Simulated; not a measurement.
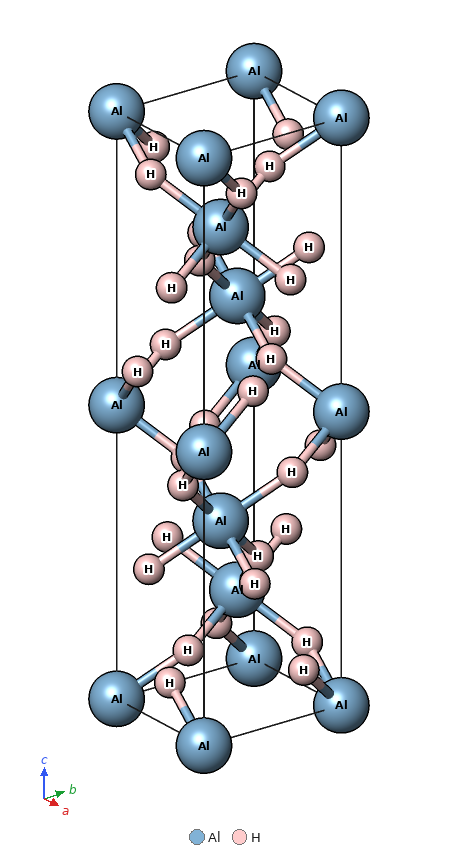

Figure: ball-and-stick view slightly off an axis. The lines enclose the conventional unit cell; boundary atoms appear with their images. Cell: a = 4.26 Å, b = 4.26 Å, c = 11.34 Å, α = 90.00°, β = 90.00°, γ = 120.00°.

The picture shows a structure as deposited in the Crystallography Open Database, scaled to 102.6 % of the listed volume; the geometry isn't optimised. An electronic-structure calculation with the program was run on it.

### In words:

The stoichiometry is AlH3. The symmetry is that of R-3c (No. 167), on a rhombohedral (trigonal R) lattice. With Z = 6, the cell contains 6 Al, 18 H. Al bonds to six H in an octahedral arrangement at about 1.6 Å. Each H is bonded to two Al in a bent arrangement at about 1.6 Å. The bonds build a three-dimensional framework.

The calculation used DFT, PAW plane waves, PBE, with wavefunction cutoff 420 eV, k-points about 0.26 Å⁻¹ apart, Gaussian smearing of 0.014 eV, no spin polarisation.

### Metal or not?

An insulator at this level, with a gap of 3.20 eV on the k-mesh.

### Give the Bader charge of each element.

Al +2.34 e; H -0.78 e.

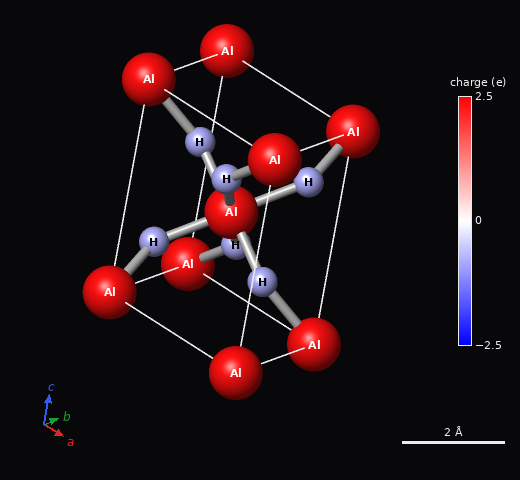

The atoms coloured by those charges. The run's cell of 8 atoms is drawn, so axes and origin can differ from the first picture.

### Is this an equilibrium geometry for the method given?

No. The largest force is 0.36 eV/Å, on H. The pressure is 12.5 GPa, so the cell would expand.

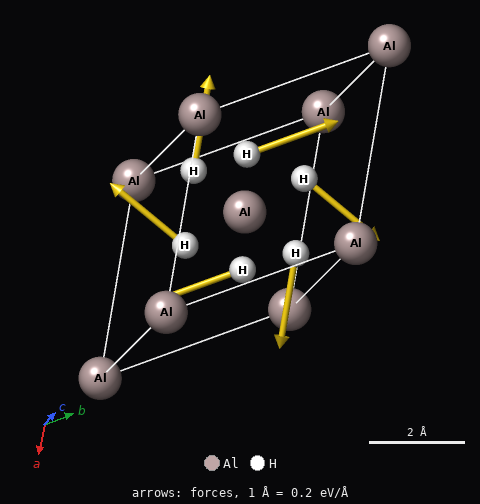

The forces as arrows. The run's cell of 8 atoms is drawn, so axes and origin can differ from the first picture.

The run behind this (8 atoms in its input, 3 SCF iterations) needed 59 s of wall time on one thread (processor not recorded). The program was a development build.
